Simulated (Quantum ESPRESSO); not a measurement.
# A series of single points on MnS

System: MnS (P6₃mc, 4 atoms in the cell).
Method: Kohn-Sham DFT of a periodic cell, PBEsol, GBRV 1.5 PBEsol, spin-polarised (Quantum ESPRESSO 7.5).

The 7 runs differ only in the geometry, by an even scaling of the cell at fixed fractional positions. The structure derives from a Materials Project entry.

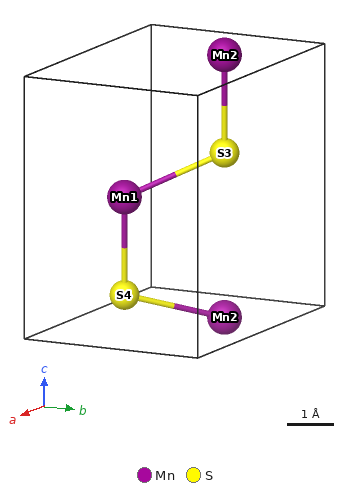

Figure 1. The structure of run 4 (ball-and-stick view of the cell of the calculation, seen at an oblique angle; atoms are numbered from 1 in the order of the input). An atom can appear more than once, as a periodic image.

**Input of run 4**
```
&CONTROL
  calculation = 'scf'
  prefix = 'pwscf'
  outdir = './tmp'
  pseudo_dir = './pseudo'
  tprnfor = .true.
  tstress = .true.
  disk_io = 'low'
/
&SYSTEM
  ibrav = 0
  celldm(1) = 8
  nat = 4
  ntyp = 2
  ecutwfc = 45
  ecutrho = 360
  nbnd = 33
  occupations = 'smearing'
  smearing = 'fd'
  degauss = 0.00367493
  nspin = 2
  starting_magnetization(1) = 0.2667
  starting_magnetization(2) = 0
/
&ELECTRONS
  conv_thr = 8d-10
  electron_maxstep = 120
  mixing_beta = 0.3
/
ATOMIC_SPECIES
Mn    54.9380 mn_pbesol_v1.5.uspp.F.UPF
S     32.0600 s_pbesol_v1.4.uspp.F.UPF
CELL_PARAMETERS alat
  0.9338971997097   0.0000000000000   0.0000000000000
 -0.4669485998667   0.8087786994732   0.0000000000000
  0.0000000000000   0.0000000000000   1.4982053103669
ATOMIC_POSITIONS crystal
Mn     0.6666666667    0.3333333333    0.4988446700
Mn     0.3333333333    0.6666666667    0.9988446700
S      0.3333333333    0.6666666667    0.6261543000
S      0.6666666667    0.3333333333    0.1261543000
K_POINTS automatic
8 8 4 0 0 0
```

**File pp_density.in of run 4**
```
&INPUTPP
  prefix = 'pwscf'
  outdir = './tmp'
  filplot = 'density.dat'
  plot_num = 0
/
&PLOT
  nfile = 1
  filepp(1) = 'density.dat'
  iflag = 3
  output_format = 6
  fileout = 'density.cube'
/
```

**File pp_potential.in of run 4**
```
&INPUTPP
  prefix = 'pwscf'
  outdir = './tmp'
  filplot = 'potential.dat'
  plot_num = 11
/
&PLOT
  nfile = 1
  filepp(1) = 'potential.dat'
  iflag = 3
  output_format = 6
  fileout = 'potential.cube'
/
```

**File pp_spin.in of run 4**
```
&INPUTPP
  prefix = 'pwscf'
  outdir = './tmp'
  filplot = 'spin.dat'
  plot_num = 6
/
&PLOT
  nfile = 1
  filepp(1) = 'spin.dat'
  iflag = 3
  output_format = 6
  fileout = 'spin.cube'
/
```

Command:
```bash
OMP_NUM_THREADS=1 mpirun -n 2 pw.x -nk 2 -in pw.in > pw.out
OMP_NUM_THREADS=1 mpirun -n 1 pp.x -in pp_density.in > pp_density.out
OMP_NUM_THREADS=1 mpirun -n 1 pp.x -in pp_potential.in > pp_potential.out
OMP_NUM_THREADS=1 mpirun -n 1 pp.x -in pp_spin.in > pp_spin.out
```

Lattice vectors (Å) and fractional positions of run 4:
```
   3.953577    0.000000    0.000000
  -1.976788    3.423898    0.000000
   0.000000    0.000000    6.342529
Mn  0.666667  0.333333  0.498845
Mn  0.333333  0.666667  0.998845
S   0.333333  0.666667  0.626154
S   0.666667  0.333333  0.126154
```

Run 2 has the same physical settings and fractional positions; its lattice vectors (Å) are:
```
   3.900144    0.000000    0.000000
  -1.950072    3.377623    0.000000
   0.000000    0.000000    6.256809
```

**Results, with one run withheld**

| run | volume per atom (Å³) | free energy per atom, from the lowest run given (meV) | pressure (GPa) |
| --- | --- | --- | --- |
| 1 | 20.176 | 9.98 | 2.70 |
| 2 | 20.606 | ? | ? |
| 3 | 21.035 | 0.46 | 0.62 |
| 4 | 21.464 | 0.00 | −0.46 |
| 5 | 21.893 | 2.36 | −1.48 |
| 6 | 22.323 | 7.40 | −2.45 |
| 7 | 22.752 | 14.97 | −3.39 |

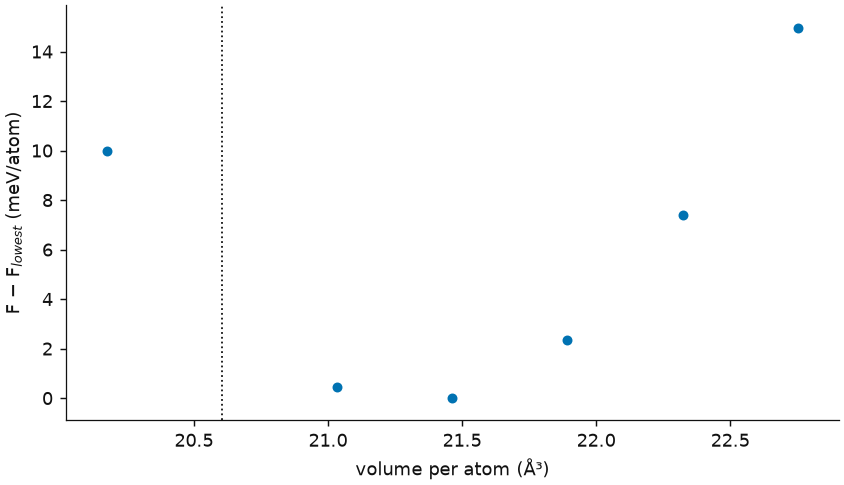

Figure 2. Free energy per atom of the runs given; the dotted line marks run 2.

What should run 2 give?

A cubic polynomial in V^(−2/3) (the Birch–Murnaghan form), fitted to the 6 runs given, misses them by at most 0.02 meV per atom. With x = V^(−2/3) − 0.12902 Å⁻², it reads F = 0.37505 − 997.76 x + 4.7899e+05 x² − 5.9528e+06 x³ (meV per atom). At run 2 it gives 3.74 meV per atom, and the run itself gives 3.83. The slope of the fit gives a pressure −dF/dV of 1.77 GPa there, and the run prints 1.69 GPa. The two needn't agree exactly: the fit is approximate, and the printed stress carries an error of its own. The fit has its minimum at 21.314 Å³ per atom, where V d²F/dV² gives 52 GPa. Cell shape and fractional positions are held, so this is the stiffness under even scaling; the relaxed bulk modulus wasn't computed.

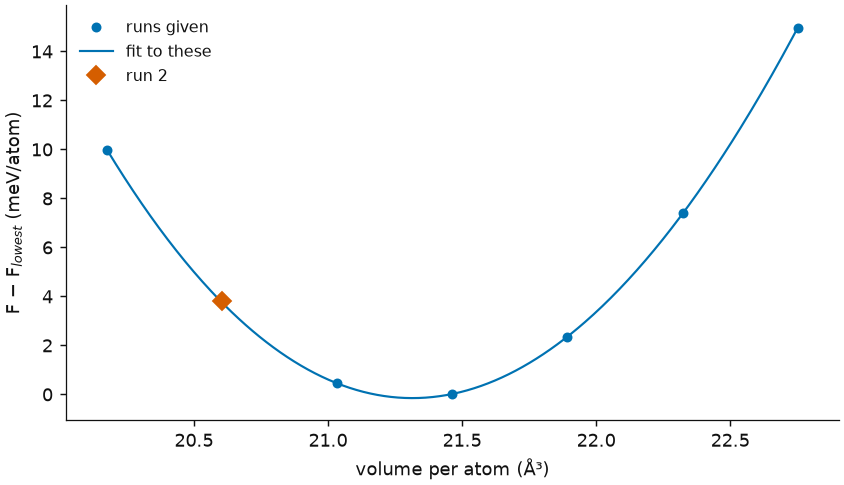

Figure 3. The fit and the withheld run.

**Some lines of the output (run 2)**
```
[...]
     total energy              =    -470.27538389 Ry
     total energy              =    -470.28397544 Ry
     total energy              =    -470.28607969 Ry
     total energy              =    -470.28635378 Ry
     total energy              =    -470.28639790 Ry
     total energy              =    -470.28640953 Ry
     total energy              =    -470.28641186 Ry
     total energy              =    -470.28641229 Ry
     total energy              =    -470.28641249 Ry
     the Fermi energy is     8.0922 ev
!    total energy              =    -470.28641252 Ry
     The total energy is F=E-TS. E is the sum of the following terms:
     Computing stress (Cartesian axis) and pressure
          total   stress  (Ry/bohr**3)                   (kbar)     P=       16.92
```

Notes on the run: negative rho.

Time and hardware: 7 timed runs behind this (PBEsol single point; inputs of 4 atoms) took 52 to 73 s of wall time each (median 69 s), on 2 MPI ranks of Arm Neoverse V2. The hosts were shared with other jobs.
